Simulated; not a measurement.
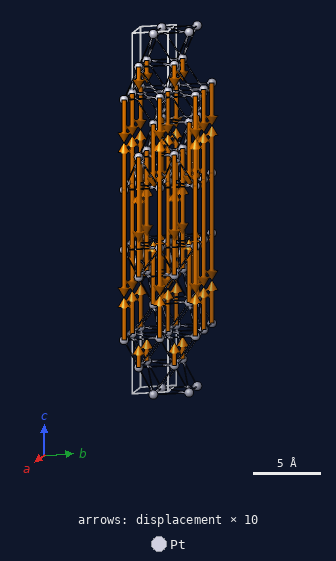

This is a relaxation of an interface cell of composition Pt. The starting structure is drawn; orange arrows show the displacements (the part carried along by the change of the cell is left out), 10 times their true length.

Style: ball-and-stick. Shown: the cell of the calculation, repeated 2 × 2 × 1 with one cell outlined, slightly off an axis.

Case: symmetric tilt boundary Sigma 3 (1 1 1), mirror on the next plane, shift [0, 0].

Computed with DFT PBE, scalar-relativistic, plane waves, PAW. Set-up: plane-wave cutoff 420 eV; k-point mesh 15 × 15 × 2; occupations gaussian; smearing width 0.1 eV; no spin polarisation; cell relaxed at fixed a, b, alpha, beta, gamma; force threshold 0.02 eV/Å; at most 60 steps.

Describe the change and its energy.

The largest moves relative to the cell, 0.83 Å, are those of Pt atoms. The drawn cell changes as follows: a = b unchanged at 2.807 Å, c 27.506 → 25.612 Å (−6.9 %); the volume changes by −6.9 %. Near-neighbour distances that change, for instance: Pt–Pt 4.580 → 2.605 Å, Pt–Pt 2.809 → 2.829 Å. New near contacts form: Pt–Pt (4.58 → 2.60 Å). Over 7 accepted moves (9 points after the start) the energy falls by 1.031 eV per cell of the calculation. The largest force component goes from 0.23 to 0.0068 eV/Å. The pressure goes from −2.42 to −1.78 GPa. The line search rejected the trial step at point 5 of the run, counted from 0. The SCF was repeated once at an unchanged geometry on a basis and grid sized afresh for the cell, which shifted the energy by 5.5 meV per cell of the calculation at most.

The PBE cell relaxation behind this (11 atoms in its input) took 5.8 min of wall time on 2 threads of Intel Xeon 6975P-C (Granite Rapids), with a peak memory of 1.2 GiB. The command was `dft run input.yaml --threads 2 --pin off --max-ram 5120MiB --backend cpu --events-out ev --progress --plain --runs-dir out`. The host was shared, so the time is rough. The program was a development build.
